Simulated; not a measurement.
System: Pd.

Space group Im-3m. This isn't the usual form at ambient conditions. The cell comes from a database of computed structures, not from a measurement.

```
Pd
1.0
     3.14456    0.00000    0.00000
     0.00000    3.14456    0.00000
     0.00000    0.00000    3.14456
Pd
2
Direct
  0.00000 0.00000 0.00000
  0.50000 0.50000 0.50000
```

These are results of DFT PBE, scalar-relativistic, plane waves, PAW, not measurements.

Q: Which states lie at the band edges, or at the Fermi level if it is a metal?

A: The calculation finds no gap at the Fermi level. The states at the Fermi level: Pd 4d (over 95 %) by Löwdin projection on a minimal orbital set.

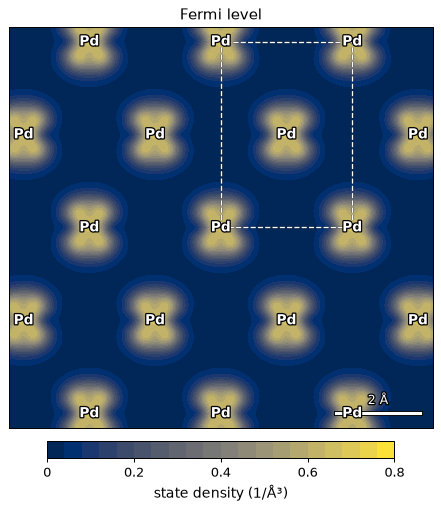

Computed densities of these states (window −0.25 to +0.25 eV about the Fermi level) on the (11̄0) plane of the conventional cell.

In a PAW calculation such maps are meaningful between the atoms, not at the nuclei.

Timing: of two timed runs behind this, the shorter took 4.7 s of wall time and the longer 12 s, on one thread of Arm Neoverse N1. The hosts were shared with other jobs. The program was a development build.
